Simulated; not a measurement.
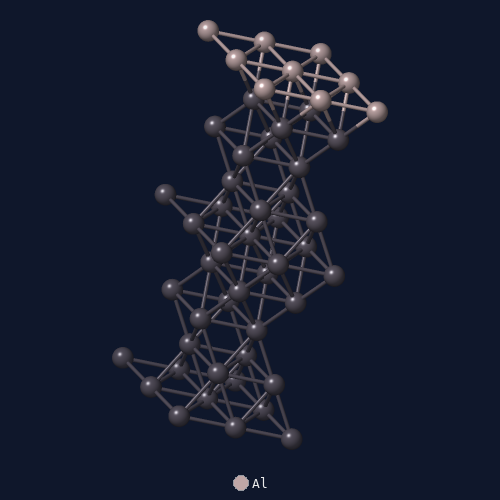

The system is N on an Al(001) slab cut from the P6_3/mmc phase (9 atoms of substrate and one adsorbate in a 1 × 1 cell); the picture shows it without the atoms that are moved over the map. 
- One N atom a 1 × 1 cell is placed over a mesh of places on the rigid (0 0 1) surface, and only its height is relaxed.
- Places are given modulo a cell vector. The map is drawn in real space over the plane of the surface.
- The grid has 4 × 4 points.
- Energies: eV, counted from the lowest grid point.
- This mesh misses the points at thirds of the hexagonal cell. With one adsorbate in each 1 × 1 cell, its nearest image is 2.8 Å away, so neighbouring adsorbates interact.
- Method: DFT PBEsol, scalar-relativistic, plane waves, PAW.

Range: place along a₁ from 0.00 to 0.75; place along a₂ from 0.00 to 0.75.

What will the energy surface look like?

The lowest grid point is at a bridge site between two Al atoms, (0/4, 2/4) of the cell vectors. The same energy is found at a bridge site between two Al atoms, (2/4, 0/4) of the cell vectors; a bridge site between two Al atoms, (2/4, 2/4) of the cell vectors. The highest grid point, the top site over a surface Al atom, (0/4, 0/4) of the cell vectors, lies 2.45 eV above the lowest. At the lowest point the adsorbate has 2 Al at 1.71 Å as nearest neighbours, at the highest 1 Al at 1.83 Å. Its relaxed height above the top atom is 0.96 Å at the lowest and 1.83 Å at the highest point.

| place along a₂ ↓, place along a₁ → | 0/4 | 1/4 | 2/4 | 3/4 |
| --- | --- | --- | --- | --- |
| 3/4 | 2.09 | 0.52 | 0.52 | 2.09 |
| 2/4 | 0.00 | 0.52 | 0.00 | 0.54 |
| 1/4 | 2.09 | 2.09 | 0.54 | 0.54 |
| 0/4 | 2.45 | 2.09 | 0.00 | 2.09 |

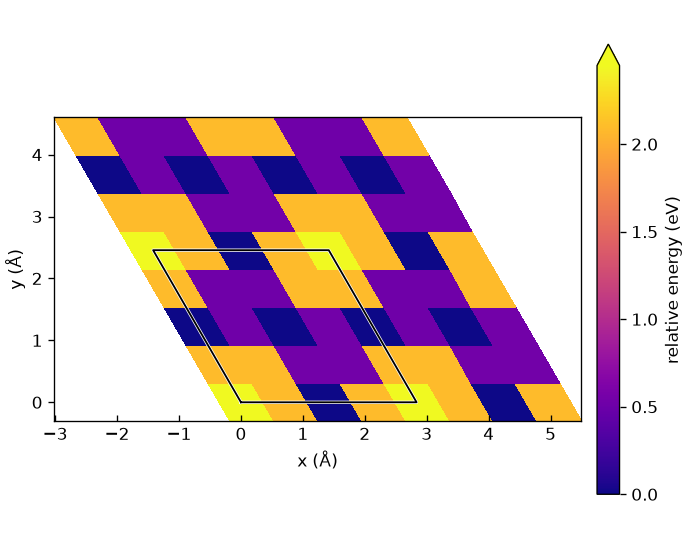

The picture shows one coloured cell a grid point, the outline of one cell of the 2 × 2 shown, one colour for all values above the top of the scale.
